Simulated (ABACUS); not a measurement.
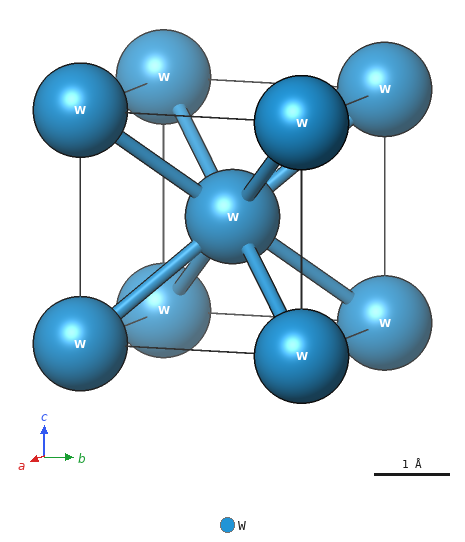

**Figure 1.** The input geometry (ball-and-stick view of the cell 2 times as large as that of the calculation, set on its symmetry axes, seen slightly off an axis).

Electronic-structure run of W

W (1 atom in the cell), computed with Kohn-Sham DFT of a periodic cell, LDA-PW92, PseudoDojo NC SR 0.4.1 LDA stringent, no spin polarisation (ABACUS 3.10.1).

The structure derives from an entry of the Crystallography Open Database. It belongs to a series of runs on one base structure; here: bands on the converged density.

Input
```
INPUT_PARAMETERS
suffix              W
calculation         nscf
basis_type          pw
pseudo_dir          ./
symmetry            -1
dft_functional      LDA_X+LDA_C_PW
ecutwfc             124.0
pseudo_rcut         10
nspin               1
nbands              24
ks_solver           dav
smearing_method     fd
smearing_sigma      0.00367493
scf_thr             1e-08
scf_nmax            100
mixing_type         broyden
mixing_beta         0.7
init_chg            file
pw_diag_thr         1e-07
out_band            1
kpar                4
```

File STRU
```
ATOMIC_SPECIES
W 183.8400 W.upf

LATTICE_CONSTANT
1.8897261246

LATTICE_VECTORS
-1.5823450000 1.5823450000 1.5823450000
1.5823450000 -1.5823450000 1.5823450000
1.5823450000 1.5823450000 -1.5823450000

ATOMIC_POSITIONS
Direct

W
0.0
1
0.0000000000 0.0000000000 0.0000000000 1 1 1
```

File KPT
```
K_POINTS
8
Line
0.00000000 0.00000000 0.00000000 10 // G
0.50000000 -0.50000000 0.50000000 10 // H
0.00000000 0.00000000 0.50000000 10 // N
0.00000000 0.00000000 0.00000000 10 // G
0.25000000 0.25000000 0.25000000 10 // P
0.50000000 -0.50000000 0.50000000 1 // H
0.25000000 0.25000000 0.25000000 10 // P
0.00000000 0.00000000 0.50000000 1 // N
```

Hardware: 4 threads of Intel Xeon @ 2.50GHz (Skylake/Cascade Lake), 16 GiB of memory available, shared host.

Command:
```bash
OMP_NUM_THREADS=1 mpirun -np 4 abacus > log
```

Log
```
ABACUS v3.10.1

               Atomic-orbital Based Ab-initio Computation at UStc

 ------------------------------------------------------------------------------------

 READING GENERAL INFORMATION
                           global_out_dir = OUT.W/
                           global_in_card = INPUT
                               pseudo_dir = ./
                              orbital_dir =
                                    DSIZE = 4
                                    GSIZE = 1

 READING UNITCELL INFORMATION
                                    ntype = 1
                  lattice constant (Bohr) = 1.88973
              lattice constant (Angstrom) = 1

 READING ATOM TYPE 1
                               atom label = W
                      L=0, number of zeta = 1
                      L=1, number of zeta = 1
                      L=2, number of zeta = 1
             number of atom for this type = 1

                        TOTAL ATOM NUMBER = 1
DIRECT COORDINATES
    atom                   x                   y                   z     mag                  vx                  vy                  vz
taud_W1            0.0000000000        0.0000000000        0.0000000000  0.0000        0.0000000000        0.0000000000        0.0000000000

                          Volume (Bohr^3) = 106.945
                             Volume (A^3) = 15.8476

 Lattice vectors: (Cartesian coordinate: in unit of a_0)
             -1.58234            +1.58234            +1.58234
             +1.58234            -1.58234            +1.58234
             +1.58234            +1.58234            -1.58234
 Reciprocal vectors: (Cartesian coordinate: in unit of 2 pi/a_0)
                   +0           +0.315987           +0.315987
            +0.315987                  +0           +0.315987
            +0.315987           +0.315987                  +0
 The esolver type has been set to : ksdft_pw

                PAO radial cut off (Bohr) = 10

 Read in pseudopotential file is W.upf
                     pseudopotential type = NC
          exchange-correlation functional = SLAPWNOGXNOGC
                 nonlocal core correction = 1
                        valence electrons = 28
                                     lmax = 3
                           number of zeta = 5
                     number of projectors = 8
                           L of projector = 0
                           L of projector = 0
                           L of projector = 1
                           L of projector = 1
                           L of projector = 2
                           L of projector = 2
                           L of projector = 3
                           L of projector = 3
 XC functional updated to : LDA_X+LDA_C_PW
          exchange-correlation functional = LDA_X+LDA_C_PW
     initial pseudo atomic orbital number = 17

 SETUP THE ELECTRONS NUMBER
             electron number of element W = 28
       total electron number of element W = 28
            AUTOSET number of electrons:  = 28
                           occupied bands = 14
                                   NBANDS = 24
                                   NLOCAL = 9

%%%%%%%%%%%%%%%%%%%%%%%%%%%%%%%%%%%%%%%%%%%%%%%%%%%%%%%%%%%%%%%%%%%%%%%%%%%%%%%%%%%%%%%%%%%%%%%%%%%%%%%%%%
 Warning: the number of valence electrons in pseudopotential > 6 for W: [Xe] 4f14 5d4 6s2
 Pseudopotentials with additional electrons can yield (more) accurate outcomes, but may be less efficient.
 If you're confident that your chosen pseudopotential is appropriate, you can safely ignore this warning.
%%%%%%%%%%%%%%%%%%%%%%%%%%%%%%%%%%%%%%%%%%%%%%%%%%%%%%%%%%%%%%%%%%%%%%%%%%%%%%%%%%%%%%%%%%%%%%%%%%%%%%%%%%

 SETUP THE PLANE WAVE BASIS
 energy cutoff for charge/potential (unit:Ry) = 496
            fft grid for charge/potential = [ 40, 40, 40 ]
                        fft grid division = [ 1, 1, 1 ]
        big fft grid for charge/potential = [ 40, 40, 40 ]
                                     nbxx = 64000
                                     nrxx = 64000

 SETUP PLANE WAVES FOR CHARGE/POTENTIAL
                    number of plane waves = 19861
                         number of sticks = 1001

 PARALLEL PW FOR CHARGE/POTENTIAL
     PROC   COLUMNS(POT)             PW
        1           1001          19861
 --------------- sum -------------------
        1           1001          19861
                            number of |g| = 207
                                  max |g| = 44.532
                                  min |g| = 0

----------- Double Check Mixing Parameters Begin ------------
mixing_type: broyden
mixing_beta: 0.7
mixing_gg0: 1
mixing_gg0_min: 0.1
mixing_ndim: 8
----------- Double Check Mixing Parameters End ------------

 SETUP K-POINTS
                                    nspin = 1
                                   nkstot = 62
K-POINTS DIRECT COORDINATES
 KPOINTS    DIRECT_X    DIRECT_Y    DIRECT_Z  WEIGHT
       1  0.00000000  0.00000000  0.00000000  1.0000
       2  0.05000000 -0.05000000  0.05000000  1.0000
       3  0.10000000 -0.10000000  0.10000000  1.0000
       4  0.15000000 -0.15000000  0.15000000  1.0000
       5  0.20000000 -0.20000000  0.20000000  1.0000
       6  0.25000000 -0.25000000  0.25000000  1.0000
       7  0.30000000 -0.30000000  0.30000000  1.0000
       8  0.35000000 -0.35000000  0.35000000  1.0000
       9  0.40000000 -0.40000000  0.40000000  1.0000
      10  0.45000000 -0.45000000  0.45000000  1.0000
      11  0.50000000 -0.50000000  0.50000000  1.0000
      12  0.45000000 -0.45000000  0.50000000  1.0000
      13  0.40000000 -0.40000000  0.50000000  1.0000
      14  0.35000000 -0.35000000  0.50000000  1.0000
      15  0.30000000 -0.30000000  0.50000000  1.0000
      16  0.25000000 -0.25000000  0.50000000  1.0000
      17  0.20000000 -0.20000000  0.50000000  1.0000
      18  0.15000000 -0.15000000  0.50000000  1.0000
      19  0.10000000 -0.10000000  0.50000000  1.0000
      20  0.05000000 -0.05000000  0.50000000  1.0000
      21  0.00000000  0.00000000  0.50000000  1.0000
      22  0.00000000  0.00000000  0.45000000  1.0000
      23  0.00000000  0.00000000  0.40000000  1.0000
      24  0.00000000  0.00000000  0.35000000  1.0000
      25  0.00000000  0.00000000  0.30000000  1.0000
      26  0.00000000  0.00000000  0.25000000  1.0000
      27  0.00000000  0.00000000  0.20000000  1.0000
      28  0.00000000  0.00000000  0.15000000  1.0000
      29  0.00000000  0.00000000  0.10000000  1.0000
      30  0.00000000  0.00000000  0.05000000  1.0000
[... 32 further k points ...]

           k-point number in this process = 16
       minimum distributed K point number = 15

[... K-POINTS CARTESIAN COORDINATES: 16 rows ...]

[... K-POINTS DIRECT COORDINATES: 16 rows ...]

 SETUP PLANE WAVES FOR WAVE FUNCTIONS
     energy cutoff for wavefunc (unit:Ry) = 124
              fft grid for wave functions = [ 40, 40, 40 ]
                    number of plane waves = 3319
                         number of sticks = 303

 PARALLEL PW FOR WAVE FUNCTIONS
     PROC   COLUMNS(POT)             PW
        1            303           3319
 --------------- sum -------------------
        1            303           3319

 SETUP NONLOCAL PSEUDOPOTENTIALS IN PLANE WAVE BASIS
 W non-local projectors:
 projector 1 L=0
 projector 2 L=0
 projector 3 L=1
 projector 4 L=1
 projector 5 L=2
 projector 6 L=2
 projector 7 L=3
 projector 8 L=3
      TOTAL NUMBER OF NONLOCAL PROJECTORS = 32

 Init Non-Local PseudoPotential table :
 Init Non-Local-Pseudopotential done.

                                     npwx = 2515

 Make real space PAO into reciprocal space.
       max mesh points in Pseudopotential = 1001
     dq(describe PAO in reciprocal space) = 0.01
                                    max q = 1341

 number of pseudo atomic orbitals for W is 5
WARNING: norm of atomic wavefunction # 4 of atomic type W is 0.999985, renormalized
WARNING: norm of atomic wavefunction # 5 of atomic type W is 0.999926, renormalized

 -------------------------------------------
 NONSELF-CONSISTENT
 -------------------------------------------
                                 init_chg = file
 try to read charge from file
 Read in the charge density: OUT.W//W-CHARGE-DENSITY.restart

 PW ALGORITHM --------------- ION=   1  ELEC=   1--------------------------------
 k(1/62) Iter steps (avg)=10 threshold=1e-07
 k(2/62) Iter steps (avg)=12 threshold=1e-07
 k(3/62) Iter steps (avg)=11 threshold=1e-07
 k(4/62) Iter steps (avg)=11 threshold=1e-07
 k(5/62) Iter steps (avg)=15 threshold=1e-07
 k(6/62) Iter steps (avg)=13 threshold=1e-07
 k(7/62) Iter steps (avg)=13 threshold=1e-07
 k(8/62) Iter steps (avg)=10 threshold=1e-07
 k(9/62) Iter steps (avg)=11 threshold=1e-07
 k(10/62) Iter steps (avg)=14 threshold=1e-07
 k(11/62) Iter steps (avg)=13 threshold=1e-07
 k(12/62) Iter steps (avg)=16 threshold=1e-07
 k(13/62) Iter steps (avg)=13 threshold=1e-07
 k(14/62) Iter steps (avg)=12 threshold=1e-07
 k(15/62) Iter steps (avg)=11 threshold=1e-07
 k(16/62) Iter steps (avg)=11 threshold=1e-07
[... levels at 16 k points of this process ...]

 Density error is 0.00000000000
                          Error Threshold = 1.00000000000e-07
----------------------------------------------------------
     Energy           Rydberg                 eV
----------------------------------------------------------
 E_KohnSham     -683.4512732831      -9298.8316220050
 E_KS(sigma->0) -683.4510916905      -9298.8291513114
 E_Harris       -683.4512732831      -9298.8316220050
 E_band         -0.2570972483        -3.4979875174
 E_one_elec     -292.8830403494      -3984.8781963164
 E_Hartree      182.6867559903       2485.5808306044
 E_xc           -96.1694341962       -1308.4522785041
 E_Ewald        -477.0851915427      -6491.0770364017
 E_entropy(-TS) -0.0003631851        -0.0049413872
 E_descf        0.0000000000         0.0000000000
 E_exx          0.0000000000         0.0000000000
 E_Fermi        2.0982123263         28.5476432511
----------------------------------------------------------

 charge density convergence is achieved
 final etot is -9298.8316220 eV
 EFERMI = 28.547643251 eV

 STATE ENERGY(eV) AND OCCUPATIONS    NSPIN == 1
 1/16 kpoint (Cartesian) = 0.0000 0.0000 0.0000 (2491 pws)
       1       -45.9924      0.0322581
       2       -9.52890      0.0322581
       3       -9.52890      0.0322581
       4       -9.52890      0.0322581
       5     0.00450818      0.0322581
       6     0.00450818      0.0322581
       7     0.00450819      0.0322581
       8     0.00746648      0.0322581
       9     0.00746648      0.0322581
      10     0.00746649      0.0322581
      11       0.122086      0.0322581
      12        18.6314      0.0322581
      13        26.9558      0.0322581
      14        26.9558      0.0322581
      15        26.9558      0.0322581
      16        30.3981    2.72561e-18
      17        30.3981    2.72560e-18
      18        42.8478        0.00000
      19        42.8478        0.00000
      20        42.8478        0.00000
      21        55.1424        0.00000
      22        55.1424        0.00000
      23        57.5454        0.00000
      24        57.5454        0.00000

 2/16 kpoint (Cartesian) = 0.0000 0.031599 0.0000 (2491 pws)
       1       -45.9859      0.0322581
       2       -9.57570      0.0322581
       3       -9.55019      0.0322581
       4       -9.55019      0.0322581
       5     0.00550570      0.0322581
       6     0.00592575      0.0322581
       7     0.00592576      0.0322581
       8     0.00592781      0.0322581
       9     0.00695237      0.0322581
      10     0.00695238      0.0322581
      11       0.119795      0.0322581
      12        18.8747      0.0322581
      13        26.9340      0.0322581
      14        26.9340      0.0322581
      15        27.0678      0.0322581
      16        30.0329    4.05182e-15
      17        30.5254    2.13885e-19
      18        43.2475        0.00000
      19        43.2527        0.00000
      20        43.2527        0.00000
      21        52.2819        0.00000
      22        55.4732        0.00000
      23        57.3394        0.00000
      24        57.3394        0.00000

 3/16 kpoint (Cartesian) = 0.0000 0.063197 0.0000 (2499 pws)
       1       -45.9673      0.0322581
       2       -9.70338      0.0322581
       3       -9.61227      0.0322581
       4       -9.61227      0.0322581
       5     0.00167623      0.0322581
       6     0.00490778      0.0322581
       7     0.00490778      0.0322581
       8     0.00845199      0.0322581
       9      0.0104896      0.0322581
      10      0.0104896      0.0322581
      11       0.113201      0.0322581
      12        19.5731      0.0322581
      13        26.9072      0.0322581
      14        26.9072      0.0322581
      15        27.4003      0.0322581
      16        29.0935    5.84832e-07
      17        30.8728    2.05426e-22
      18        44.2675        0.00000
      19        44.4088        0.00000
      20        44.4088        0.00000
      21        48.5864        0.00000
      22        56.4817        0.00000
      23        56.5436        0.00000
      24        56.5436        0.00000

 4/16 kpoint (Cartesian) = 0.0000 0.094796 0.0000 (2495 pws)
       1       -45.9389      0.0322581
       2       -9.87929      0.0322581
       3       -9.70979      0.0322581
       4       -9.70979      0.0322581
       5    -0.00429870      0.0322581
       6     0.00205028      0.0322581
       7     0.00205028      0.0322581
       8      0.0132065      0.0322581
       9      0.0169754      0.0322581
      10      0.0169754      0.0322581
      11       0.103101      0.0322581
      12        20.6326      0.0322581
      13        26.9654      0.0322581
      14        26.9654      0.0322581
      15        27.8725      0.0322580
      16        27.9417      0.0322579
      17        31.3180    2.79159e-26
      18        45.4366        0.00000
      19        45.5677        0.00000
      20        46.1365        0.00000
      21        46.1365        0.00000
      22        54.9337        0.00000
      23        54.9337        0.00000
      24        58.1945        0.00000

 5/16 kpoint (Cartesian) = 0.0000 0.12639 0.0000 (2495 pws)
       1       -45.9042      0.0322581
       2       -10.0637      0.0322581
       3       -9.83398      0.0322581
       4       -9.83398      0.0322581
       5     -0.0106576      0.0322581
       6    -0.00157031      0.0322581
       7    -0.00157031      0.0322581
       8      0.0194886      0.0322581
       9      0.0246570      0.0322581
      10      0.0246570      0.0322581
      11      0.0906690      0.0322581
      12        21.8884      0.0322581
      13        26.5956      0.0322581
      14        27.2019      0.0322581
      15        27.2019      0.0322581
      16        28.6713     0.00250769
      17        31.6265    5.82983e-29
      18        43.3465        0.00000
      19        46.8955        0.00000
      20        47.9130        0.00000
      21        47.9130        0.00000
      22        53.0815        0.00000
      23        53.0815        0.00000
      24        60.5973        0.00000

 6/16 kpoint (Cartesian) = 0.0000 0.15799 0.0000 (2515 pws)
       1       -45.8672      0.0322581
       2       -10.2227      0.0322581
       3       -9.97323      0.0322581
       4       -9.97323      0.0322581
       5     -0.0160679      0.0322581
       6    -0.00559949      0.0322581
       7    -0.00559949      0.0322581
       8      0.0268428      0.0322581
       9      0.0325287      0.0322581
      10      0.0325287      0.0322581
      11      0.0772620      0.0322581
      12        23.0642      0.0322581
      13        25.3974      0.0322581
      14        27.6864      0.0322581
      15        27.6864      0.0322581
      16        29.5553    5.71049e-11
      17        31.6383    4.60482e-29
      18        42.7323        0.00000
      19        47.6933        0.00000
      20        47.6933        0.00000
      21        48.1316        0.00000
      22        53.3245        0.00000
      23        53.3245        0.00000
      24        58.9374        0.00000

[... levels at 10 further k points ...]

 --------------------------------------------
 !FINAL_ETOT_IS -9298.831622005015 eV
 --------------------------------------------

 Output bands in file: OUT.W/BANDS_1.dat
```

Standard output
```
ABACUS v3.10.1

               Atomic-orbital Based Ab-initio Computation at UStc

 dft_functional readin is: LDA_X+LDA_C_PW
 dft_functional in pseudopot file is: SLAPWNOGXNOGC
 Please make sure this is what you need

%%%%%%%%%%%%%%%%%%%%%%%%%%%%%%%%%%%%%%%%%%%%%%%%%%%%%%%%%%%%%%%%%%%%%%%%%%%%%%%%%%%%%%%%%%%%%%%%%%%%%%%%%
 Warning: the number of valence electrons in pseudopotential > 6 for W: [Xe] 4f14 5d4 6s2
 Pseudopotentials with additional electrons can yield (more) accurate outcomes, but may be less efficient.
 If you're confident that your chosen pseudopotential is appropriate, you can safely ignore this warning.
%%%%%%%%%%%%%%%%%%%%%%%%%%%%%%%%%%%%%%%%%%%%%%%%%%%%%%%%%%%%%%%%%%%%%%%%%%%%%%%%%%%%%%%%%%%%%%%%%%%%%%%%%

 UNIFORM GRID DIM        : 40 * 40 * 40
 UNIFORM GRID DIM(BIG)   : 40 * 40 * 40
func,idLDA_X 1
func,idLDA_C_PW 12
 ---------------------------------------------------------
 ---------------------------------------------------------
 SPIN    KPOINTS         PROCESSORS  THREADS
 1       62              4           4
 ---------------------------------------------------------
 Use plane wave basis
 ---------------------------------------------------------
 ELEMENT NATOM       XC
 W       1
 ---------------------------------------------------------
 Initial plane wave basis and FFT box
 ---------------------------------------------------------
 -------------------------------------------
 NONSELF-CONSISTENT :
 -------------------------------------------
 START CHARGE      : file
 ITER       ETOT/eV          EDIFF/eV         DRHO     TIME/s
 DA1     -9.29883162e+03   0.00000000e+00   0.0000e+00   7.23
```

Key numbers

| quantity | value |
| --- | --- |
| outcome | converged |
| space group (tolerance 0.01 Å) | Im-3m (229) |
| electrons treated | 28 |
| Fermi energy of the self-consistent step | 28.345 eV |
| wall time | 7.8 s (CPU time 31 s) |
| peak memory | 0.36 GiB |

Remarks

Spin–orbit coupling is left out, which matters for W.
